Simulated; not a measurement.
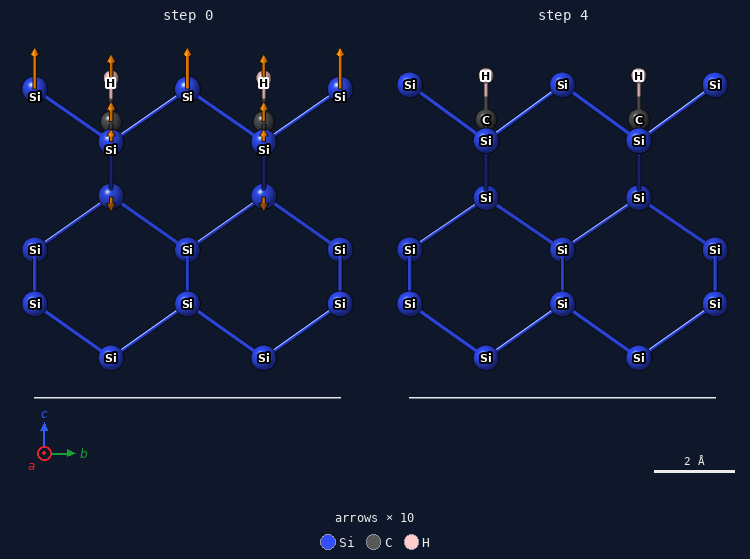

The structure of a slab of composition Si6HC (cut from the Fd-3m phase) before (left) and after (right) a constrained relaxation, at one scale. The orange arrows give the displacements, magnified 10 times.

A ball-and-stick model of the 1 × 2 repeat of the cell, outlined in the plane, without the vacuum, seen along the a axis.

Case: CH put at a hollow Si-Si site. The slab is the (1 0 0) face of Si with CH on it. 3 atoms are held fixed.

These are results of DFT PBEsol, scalar-relativistic, plane waves, PAW, not measurements. Set-up: plane-wave cutoff 420 eV; k-point mesh 8 × 8 × 1; occupations gaussian; smearing width 0.05 eV; collinear spin; dipole correction; atoms relaxed in a fixed cell; force threshold 0.03 eV/Å; at most 70 steps.

Question: Describe what moved and what it gained.

Answer: The energy falls by 68.8 meV per cell of the calculation in 4 geometry steps. Largest force component left free by the constraints: 1.4 eV/Å at the start, 0.01 eV/Å at the end. A Si atom moves most: 0.11 Å along the normal (+c). By element the largest moves are Si 0.11 Å, H 0.06 Å, C 0.05 Å. The cell stays as it was. Near-neighbour distances that change, for instance: C–Si 1.872 → 1.966 Å, Si–Si 2.354 → 2.399 Å, Si–Si 2.337 → 2.380 Å, Si–Si 2.348 → 2.325 Å. Bond angles that change, for instance: Si–Si–Si 109.4° → 106.4°, Si–Si–Si 110.5° → 107.6°. The program noted that the starting moments weren't kept. Cost: 4.9 min on 1 thread of Arm Neoverse V2 (shared host), peak memory 0.81 GiB.

Limits of the set-up: the periodic images lie only 3.8 Å apart, so the values are limited by the cell's size.
